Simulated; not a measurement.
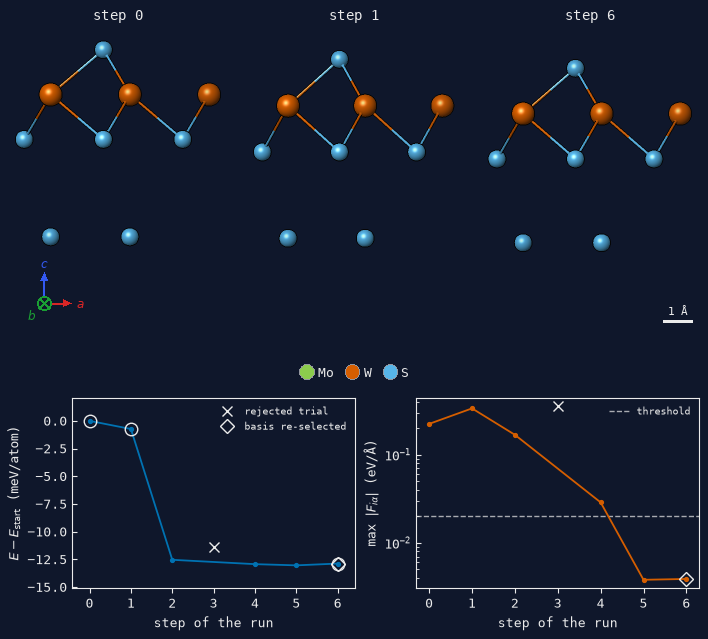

Frames of a relaxation of solid MoWS$_{4}$ (set up in P3m1), marked on the history of the run. The picture is a ball-and-stick view of the atoms within 4.2 Å of the atom that moves most (axes of the 2 × 2 repeat of the cell, outlined in the plane, without the vacuum), seen along the b axis.

Computed with an electronic-structure code, DFT PBE+D3(BJ), scalar-relativistic, plane waves, PAW.

Input
```yaml
crystal:
  lattice:
    - [3.1846914865, 0.0, 0.0]
    - [-1.5923457433, 2.7580237306, 0.0]
    - [0.0, 0.0, 34.62124677]
  atoms:
    - { symbol: Mo, position: [0.0, 0.0, 0.09408988] }
    - { symbol: Mo, position: [0.0, 0.0, 0.46963962] }
    - { symbol: W, position: [0.33333333, 0.66666667, 0.28172949] }
    - { symbol: W, position: [0.33333333, 0.66666667, 0.65747038] }
    - { symbol: S, position: [0.0, 0.0, 0.32674995] }
    - { symbol: S, position: [0.0, 0.0, 0.70248768] }
    - { symbol: S, position: [0.33333333, 0.66666667, 0.04929826] }
    - { symbol: S, position: [0.33333333, 0.66666667, 0.42483692] }
    - { symbol: S, position: [0.33333333, 0.66666667, 0.13890334] }
    - { symbol: S, position: [0.33333333, 0.66666667, 0.51444545] }
    - { symbol: S, position: [0.0, 0.0, 0.23668789] }
    - { symbol: S, position: [0.0, 0.0, 0.61240915] }
basis:
  ecutwfc: 420
kpoints:
  mp_grid: { grid: [12, 12, 1] }
hamiltonian:
  xc: pbe
  dispersion: d3bj
scf:
  occupations: { method: gaussian, width: 0.02 }
output:
  forces: true
  stress: true
  eigenvalues: true
  write_density: true
  write_potential: true
  elf: true
  volumetric_format: npy
relax:
  adjacent_minimum: "off"
  f_tol: 0.02
  max_steps: 70
  cell: { stress_tol: 0.1 }
```

Launched with:
```bash
dft run input.yaml --threads 2 --pin off --max-ram 5120MiB --backend cpu --events-out ev --progress --plain --runs-dir out
```

Describe the path.

After 4 accepted moves (6 points after the start) the energy has fallen by 12.9 meV per atom. The largest force component goes from 0.22 to 0.0039 eV/Å. The line search rejected the trial step at point 3 of the run, counted from 0. The SCF was repeated once at an unchanged geometry on a basis and grid sized afresh for the cell, which shifted the energy by 0.2 meV per atom at most. The largest moves relative to the cell and the layer's centre, 0.68 Å, are those of S9 and S12. S12 goes along the normal (−c). By element the largest moves are S 0.68 Å, W 0.66 Å, Mo 0.66 Å. In the plane the drawn cell goes a 6.369 → 6.306 Å (−1.0 %), b 6.369 → 6.306 Å (−1.0 %). Among the contacts that change: W4–W4 3.185 → 3.153 Å. The space group stays P3m1 (No. 156). Cost: 2.6 min on 2 threads of AMD EPYC 7R13 Processor (Zen 3), on a shared host, peak memory 0.84 GiB. Energy changes below include the shifts from bases selected anew. From step 0 to 1: S atoms move most (0.44 Å), energy −0.7 meV per atom. From step 1 to 6: S atoms move most (0.31 Å), energy −12.1 meV per atom.
